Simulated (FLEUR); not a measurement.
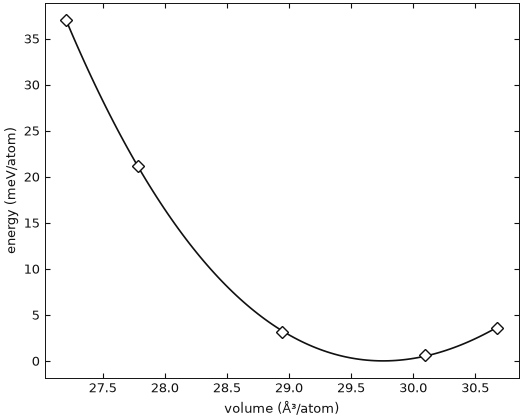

The picture above shows the energy against volume.

Calculation (FLEUR MaX-R8.1 (later development tree)): all-electron LAPW DFT, no spin polarisation; energies at scaled volumes of the given cell, shape and fractions fixed, counted from the fit's minimum, third-order Birch-Murnaghan fit. Level: PBE.

Q: For which of these solids was it computed?
A. TiAl, Pm-3m (No. 221)
B. CdSe, F-43m (No. 216)
C. Mg, Im-3m (No. 229)
D. MgO, Fm-3m (No. 225)

A: B, CdSe: energy from 0.63 meV/atom to 36.99 meV/atom, V0 29.76 Å³/atom, B0 44.2 GPa. The others give: MgO, energy from 0.05 meV/atom to 51.70 meV/atom, V0 9.618 Å³/atom, B0 146 GPa; TiAl, energy from 0.37 meV/atom to 28.15 meV/atom, V0 16.18 Å³/atom, B0 111 GPa; Mg, energy from 0.05 meV/atom to 20.22 meV/atom, V0 22.83 Å³/atom, B0 36 GPa.

For CdSe, limits of the calculation: small basis for a fit.
